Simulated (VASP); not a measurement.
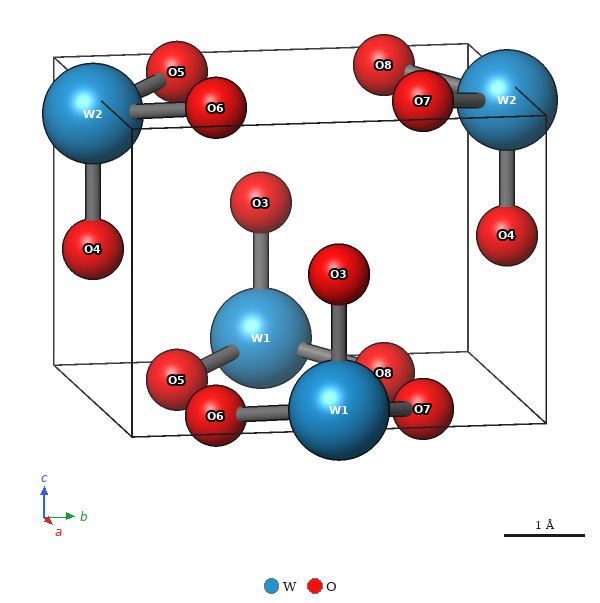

**Figure 1.** The structure as given in the input (ball-and-stick view of the cell of the calculation, seen slightly off an axis; atoms are numbered from 1 in the order of the input).

# WO3: dielectric calculation (part 1 of 2)

- system: WO3 (P4/nmm, 8 atoms in the cell)
- method: Kohn-Sham DFT of a periodic cell, PBEsol, VASP PAW PBE potentials, recommended, no spin polarisation (VASP 6.6.1)

The structure derives from an entry of the Crystallography Open Database. It belongs to a series of runs on one base structure; here: grid = ENCUT=280 k=6x6x8 EDIFF=1e-08 PREC=Accurate LREAL=False SIGMA=0.01.

**OSZICAR**
```
N       E                     dE             d eps       ncg     rms          rms(c)
DAV:   1     0.519029720005E+03    0.51903E+03   -0.28115E+04  4192   0.114E+03
DAV:   2    -0.556428605359E+02   -0.57467E+03   -0.55752E+03  4652   0.395E+02
DAV:   3    -0.895603231206E+02   -0.33917E+02   -0.33644E+02  4358   0.105E+02
DAV:   4    -0.901781053122E+02   -0.61778E+00   -0.61547E+00  4410   0.146E+01
DAV:   5    -0.901916366377E+02   -0.13531E-01   -0.13525E-01  4228   0.203E+00    0.721E+01
DAV:   6    -0.775147160682E+02    0.12677E+02   -0.52483E+01  4516   0.505E+01    0.204E+01
DAV:   7    -0.770250583101E+02    0.48966E+00   -0.45954E+00  4154   0.131E+01    0.146E+01
DAV:   8    -0.768192404107E+02    0.20582E+00   -0.70378E-01  4408   0.694E+00    0.165E+00
DAV:   9    -0.768059996466E+02    0.13241E-01   -0.61012E-02  4370   0.194E+00    0.404E-01
DAV:  10    -0.768056287490E+02    0.37090E-03   -0.15427E-02  4340   0.880E-01    0.392E-01
[... 122 further cycles ...]
RMM:   7    -0.113033986784E+01   -0.59765E-03   -0.27256E-04  6261   0.145E-01    0.623E-02
RMM:   8    -0.113139407777E+01   -0.10542E-02   -0.13452E-03  6358   0.588E-02    0.782E-03
RMM:   9    -0.113160990805E+01   -0.21583E-03   -0.21115E-04  6802   0.166E-02    0.370E-03
RMM:  10    -0.113162467120E+01   -0.14763E-04   -0.11903E-04  6686   0.480E-03    0.135E-03
RMM:  11    -0.113165055736E+01   -0.25886E-04    0.54906E-05  6662   0.198E-03    0.205E-04
RMM:  12    -0.113165631611E+01   -0.57588E-05   -0.55284E-05  7230   0.553E-04    0.129E-04
RMM:  13    -0.113164362168E+01    0.12694E-04    0.73202E-06  6579   0.241E-04    0.419E-05
RMM:  14    -0.113164506193E+01   -0.14403E-05   -0.17858E-05  5782   0.153E-04    0.366E-05
RMM:  15    -0.113164265894E+01    0.24030E-05   -0.52203E-06  2752   0.947E-05    0.161E-05
RMM:  16    -0.113164449416E+01   -0.18352E-05   -0.60190E-06  2911   0.981E-05    0.210E-06
```

**Parts of OUTCAR**
```
SYSTEM = WO3
   PREC = Accurate
   ENCUT = 280
   EDIFF = 1E-8
   ISMEAR = 0
   LREAL = .False.
   LASPH = .True.
   NELM = 100
   ISIF = 2
   GGA = PS
   LEPSILON = .True.

 Found     50 irreducible k-points:

 Following reciprocal coordinates:
            Coordinates               Weight
  0.000000  0.000000  0.000000      1.000000
  0.166667  0.000000  0.000000      4.000000
  0.333333  0.000000  0.000000      4.000000
  0.500000  0.000000  0.000000      2.000000
  0.166667  0.166667  0.000000      4.000000
  0.333333  0.166667  0.000000      8.000000
   k-points           NKPTS =     50   k-points in BZ     NKDIM =     50   number of bands    NBANDS=     38
   number of dos      NEDOS =    301   number of ions     NIONS =      8
   total plane-waves  NPLWV =  21600
   dimension x,y,z NGX =    30 NGY =   30 NGZ =   24
   dimension x,y,z NGXF=    60 NGYF=   60 NGZF=   48
   ions per type =               2   6
   NGX,Y,Z   is equivalent  to a cutoff of   9.40,  9.40, 10.14 a.u.
   NGXF,Y,Z  is equivalent  to a cutoff of  18.81, 18.81, 20.28 a.u.
 SYSTEM =  WO3
   PREC   = accura    normal or accurate (medium, high low for compatibility)
   ISTART =      0    job   : 0-new  1-cont  2-samecut
   ICHARG =      2    charge: 1-file 2-atom 10-const
   ISPIN  =      1    spin polarized calculation?
   LNONCOLLINEAR =      F non collinear calculations
   LSORBIT =      F    spin-orbit coupling
   LASPH  =      T    aspherical Exc in radial PAW
   ENCUT  =  280.0 eV  20.58 Ry    4.54 a.u.   7.24  7.24  5.37*2*pi/ulx,y,z
   NELM   =    100;   NELMIN=  2; NELMDL= -5     # of ELM steps
   EDIFF  = 0.1E-07   stopping-criterion for ELM
   LREAL  =      F    real-space projection
   EDIFFG = 0.1E-06   stopping-criterion for IOM
   NSW    =      0    number of steps for IOM
   IBRION =     -1    ionic relax: 0-MD 1-quasi-New 2-CG
   NFREE  =      0    steps in history (QN), initial steepest desc. (CG)
   ISIF   =      2    stress and relaxation
   ISYM   =      2    0-nonsym 1-usesym 2-fastsym
   POTIM  = 0.5000    time-step for ionic-motion
   TEBEG  =    0.0;   TEEND  =   0.0 temperature during run
   PSTRESS=    0.0 pullay stress
   NELECT =      64.0000    total number of electrons
   NUPDOWN=      -1.0000    fix difference up-down
   EMIN   =  10.00;   EMAX   =-10.00  energy-range for DOS
   EFERMI =   0.00;   METHOD = LEGACY
   ISMEAR =     0;   SIGMA  =   0.01  broadening in eV -4-tet -1-fermi 0-gaus
   EFERMI_NEDOS =   21; number of points for ismear=-14 and -15
   IALGO  =     38    algorithm
   IMIX   =      4    mixing-type and parameters
     AMIX     =   0.40;   BMIX     =  1.00
     AMIX_MAG =   1.60;   BMIX_MAG =  1.00
  volume/ion in A,a.u.               =      13.83        93.34
  Fermi-wavevector in a.u.,A,eV,Ry     =   1.363978  2.577545 25.312771  1.860436
  Thomas-Fermi vector in A             =   2.490334
   LORBIT       =      0    0 simple, 1 ext, 2 COOP (PROOUT), +10 PAW based schemes
   GGA     = PS    functional components
   LHFCALC =     F    Hartree Fock is set to
   AEXX    =    0.0000 exact exchange contribution
   IVDW    =     0    specifies the selected vdW correction
   LEPSILON=     T    determine dielectric tensor
   LRPA    =     F    only Hartree local field effects (RPA)
 non-spin polarized calculation
 Gauss-broadening in eV      SIGMA  =   0.01
  energy-cutoff  :      280.00
  volume of cell :      110.66
 maximum number of plane-waves:      1212
 NGX is ok and might be reduce to    30
   NGX = 15   NGY = 15   NGZ = 11

--------------------------------------- Ionic step        1  -------------------------------------------

 number of electron      64.0000125 magnetization

 E-fermi :   1.7418     XC(G=0):  -9.8978     alpha+bet : -9.2812

 val. band max:        1.5637704272   @ k =   0.0000   0.0000   0.5000
 cond. band min:       2.1884678608   @ k =   0.0000   0.0000   0.0000
 fundamental gap:      0.6246974336
 Fermi energy:         1.7417731150

 k-point     1 :       0.0000    0.0000    0.0000
  band No.  band energies     occupation
      1     -73.0879      2.00000
      2     -73.0870      2.00000
      3     -37.4920      2.00000
      4     -37.4887      2.00000
      5     -37.3946      2.00000
      6     -37.3946      2.00000
      7     -37.3154      2.00000
      8     -37.3154      2.00000
      9     -17.1168      2.00000
     10     -16.4065      2.00000
     11     -16.2871      2.00000
     12     -16.2007      2.00000
     13     -15.0643      2.00000
     14     -15.0643      2.00000
     15      -5.7207      2.00000
     16      -5.3783      2.00000
     17      -4.1321      2.00000
     18      -2.5991      2.00000
     19      -2.5991      2.00000
     20      -1.7274      2.00000
     21      -1.4752      2.00000
     22      -1.4752      2.00000
     23      -1.3434      2.00000
     24      -1.3434      2.00000
     25      -1.0741      2.00000
     26      -0.1167      2.00000
     27      -0.1167      2.00000
     28      -0.1163      2.00000
     29       0.3528      2.00000
     30       0.3662      2.00000
     31       0.3662      2.00000
     32       1.5505      2.00000
     33       2.1885      0.00000
     34       3.2072      0.00000
     35       3.2072      0.00000
     36       6.5136      0.00000
     37       6.6744      0.00000
     38       6.6744      0.00000

 k-point     2 :       0.1667    0.0000    0.0000
  band No.  band energies     occupation
      1     -73.0875      2.00000
      2     -73.0868      2.00000
      3     -37.4917      2.00000
      4     -37.4888      2.00000
      5     -37.3892      2.00000
      6     -37.3889      2.00000
      7     -37.3205      2.00000
      8     -37.3204      2.00000
      9     -17.0309      2.00000
     10     -16.4205      2.00000
     11     -16.2106      2.00000
     12     -16.1711      2.00000
     13     -15.1960      2.00000
     14     -15.1650      2.00000
     15      -5.4595      2.00000
     16      -5.1055      2.00000
     17      -3.9627      2.00000
     18      -2.6273      2.00000
     19      -2.5593      2.00000
     20      -1.7830      2.00000
     21      -1.6436      2.00000
     22      -1.5860      2.00000
     23      -1.3534      2.00000
     24      -1.2851      2.00000
     25      -1.0575      2.00000
     26      -0.3181      2.00000
     27      -0.2212      2.00000
     28      -0.1742      2.00000
     29      -0.1665      2.00000
     30       0.1562      2.00000
     31       0.3841      2.00000
     32       1.4307      2.00000
     33       2.8479      0.00000
     34       3.4396      0.00000
     35       3.5497      0.00000
     36       6.3285      0.00000
     37       6.4363      0.00000
     38       6.8408      0.00000

 k-point     3 :       0.3333    0.0000    0.0000
  band No.  band energies     occupation
      1     -73.0876      2.00000
      2     -73.0872      2.00000
      3     -37.4918      2.00000
      4     -37.4899      2.00000
      5     -37.3748      2.00000
      6     -37.3746      2.00000
      7     -37.3352      2.00000
      8     -37.3349      2.00000
      9     -16.8266      2.00000
     10     -16.4793      2.00000
     11     -16.0928      2.00000
     12     -16.0084      2.00000
     13     -15.5424      2.00000
     14     -15.4260      2.00000
     15      -4.7739      2.00000
     16      -4.4348      2.00000
     17      -3.4895      2.00000
     18      -2.8594      2.00000
     19      -2.8305      2.00000
     20      -1.9777      2.00000
     21      -1.9370      2.00000
     22      -1.8309      2.00000
     23      -1.4860      2.00000
     24      -1.4703      2.00000
     25      -1.1991      2.00000
     26      -1.0247      2.00000
     27      -0.4349      2.00000
     28      -0.3993      2.00000
     29      -0.3581      2.00000
     30      -0.2091      2.00000
     31       0.4864      2.00000
     32       1.0928      2.00000
     33       3.9523      0.00000
     34       4.0373      0.00000
     35       4.2990      0.00000
     36       5.6925      0.00000
     37       5.8802      0.00000
     38       6.1062      0.00000

 k-point     4 :       0.5000    0.0000    0.0000
  band No.  band energies     occupation
      1     -73.0872      2.00000
      2     -73.0872      2.00000
      3     -37.4907      2.00000
      4     -37.4907      2.00000
      5     -37.3549      2.00000
      6     -37.3549      2.00000
      7     -37.3547      2.00000
      8     -37.3547      2.00000
      9     -16.6012      2.00000
     10     -16.6012      2.00000
     11     -15.8830      2.00000
     12     -15.8830      2.00000
     13     -15.7294      2.00000
     14     -15.7294      2.00000
     15      -3.7722      2.00000
     16      -3.7722      2.00000
     17      -3.5514      2.00000
     18      -3.5514      2.00000
     19      -2.6421      2.00000
     20      -2.6421      2.00000
     21      -1.9881      2.00000
     22      -1.9881      2.00000
     23      -1.6694      2.00000
     24      -1.6694      2.00000
     25      -1.0574      2.00000
     26      -1.0574      2.00000
     27      -0.4597      2.00000
     28      -0.4597      2.00000
     29      -0.4173      2.00000
     30      -0.4173      2.00000
     31       0.7749      2.00000
     32       0.7749      2.00000
     33       4.7756      0.00000
     34       4.7756      0.00000
     35       5.1472      0.00000
     36       5.1472      0.00000
     37       5.1816      0.00000
     38       5.1816      0.00000
```

Launch command: `mpirun -np 1 vasp_std > vasp.out`.
